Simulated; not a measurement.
# Fermi surface of Ti2GeC (space group P6_3/mmc, No. 194)

```yaml
crystal:
  lattice:
    - [3.08729, 0.00000, 0.00000]
    - [-1.54365, 2.67367, 0.00000]
    - [0.00000, 0.00000, 12.91561]
  atoms:
    - { symbol: Ti, position: [0.66667, 0.33333, 0.58934] }
    - { symbol: Ti, position: [0.33333, 0.66667, 0.41066] }
    - { symbol: Ti, position: [0.33333, 0.66667, 0.08934] }
    - { symbol: Ti, position: [0.66667, 0.33333, 0.91066] }
    - { symbol: Ge, position: [0.66667, 0.33333, 0.25000] }
    - { symbol: Ge, position: [0.33333, 0.66667, 0.75000] }
    - { symbol: C, position: [0.00000, 0.00000, 0.50000] }
    - { symbol: C, position: [0.00000, 0.00000, 0.00000] }
```

The calculation used DFT PBEsol, scalar-relativistic, plane waves, PAW; levels and slopes on a dense k mesh at the converged density. No spin polarisation. Mesh 42×42×10, interpolated with the band slopes. The geometry was not relaxed (residual pressure −4 GPa). The cell comes from a database of computed structures, not from a measurement.

### 1. The sheets

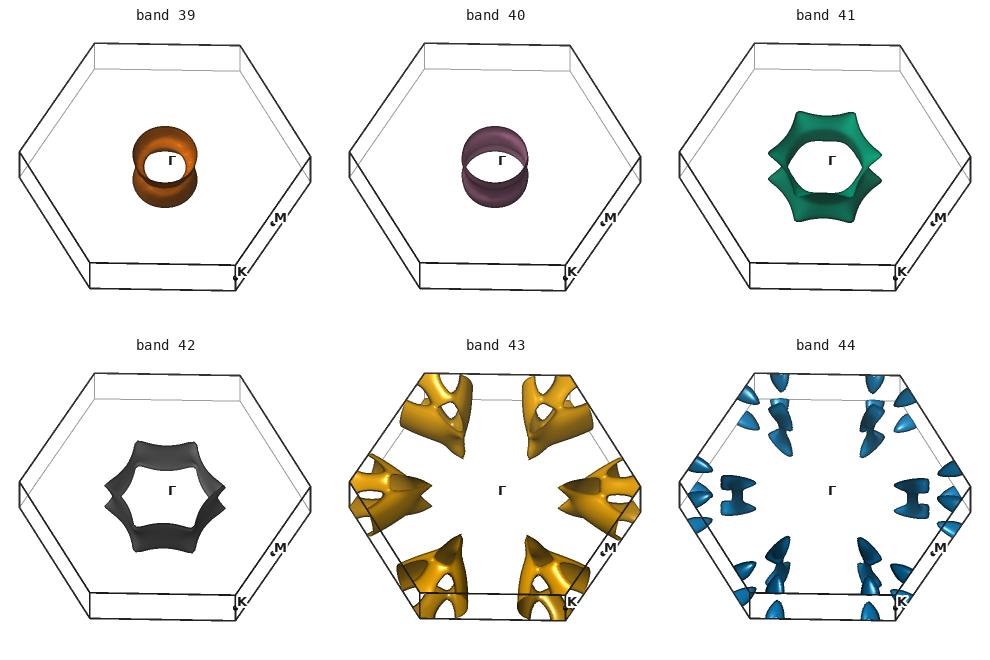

Fermi surface of this crystal. Each panel holds one band. The brighter face of a sheet looks towards empty states.

Q: Summarise the topology of this Fermi surface.

A: Six bands cross the Fermi level.

Band 39: one open hole tube parallel to Γ–A.
Band 40: one open hole tube parallel to Γ–A.
Band 41: one open hole tube parallel to Γ–A.
Band 42: one open hole tube parallel to Γ–A.
Band 43: two open electron tubes parallel to Γ–A.
Band 44: six electron pockets on the L–H line (each 0.06 % of the zone) and six open electron tubes parallel to Γ–A.
A pocket cut by a face of the zone is counted once with the part on the opposite face.
The shape of the surface of band 39, band 43 and band 44 changes its kind within 0.04 eV of this level, so small parts may appear, vanish, join or separate.

Q: How large are the density of states and the plasma frequency?

A: The density of states at the Fermi level is 4.1 states/eV per primitive cell. The intraband plasma frequencies along the cartesian axes x, y and z of the cell as given are 4.7, 4.7 and 2.6 eV.

### 2. Speeds

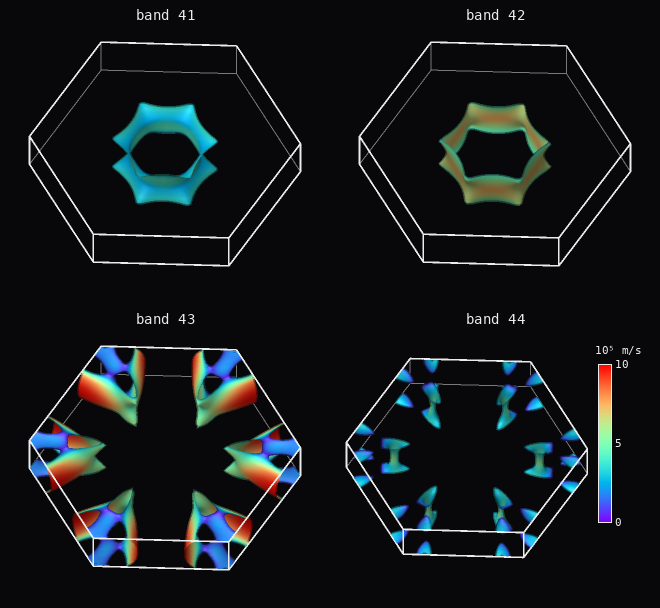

Fermi surface of this crystal (the four sheets of greatest area among six bands), coloured by the Fermi speed.

Q: Give the range and mean of the Fermi speed for each band.

A: Band 41: 2.5 to 4.1 × 10⁵ m/s over most of the sheet, 3.1 × 10⁵ m/s on average over states. Band 42: 3.8 to 7.4 × 10⁵ m/s over most of the sheet, 5.7 × 10⁵ m/s on average over states. Band 43: 1.4 to 9.7 × 10⁵ m/s over most of the sheet, 4.8 × 10⁵ m/s on average over states. Band 44: 0.83 to 5.2 × 10⁵ m/s over most of the sheet, 2.8 × 10⁵ m/s on average over states.

Q: Which of these bands adds most to the density of states at the Fermi level?

A: Band 43, with 1.2 of 4.1 states/eV per cell.

### 3. Cuts and bands

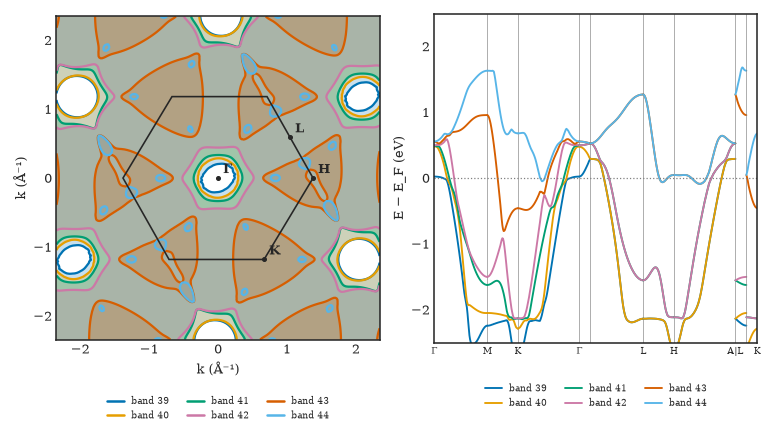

This crystal: cut through the Fermi surface in the plane through Γ, H and L, filled states shaded, and the bands that cross the Fermi level.

Q: For each band, read its level at the labelled points (eV from the Fermi level).

A:
```
   band      Γ      A      K      H      M      L
band 39  +0.02  +0.29  below  below  −2.24  −2.14
band 40  +0.47  +0.29  −2.29  below  −2.05  −2.14
band 41  +0.50  +0.53  −2.13  −2.12  −1.62  −1.55
band 42  +0.50  +0.53  −2.13  −2.12  −1.50  −1.55
band 43  +0.56  +0.53  −0.46  +0.05  +0.96  +1.27
band 44  +0.56  +0.53  +0.68  +0.05  +1.63  +1.27
```

Negative values are filled states; "above" and "below" lie outside the plotted window.

A magnetic state wasn't tried and may lie lower. Necks and pockets thinner than about two mesh steps aren't resolved, so separate pockets may in truth be joined.

Cost: 4.6 min on 2 threads of Arm Neoverse N1, with other jobs on the host, peak memory 2.2 GiB.
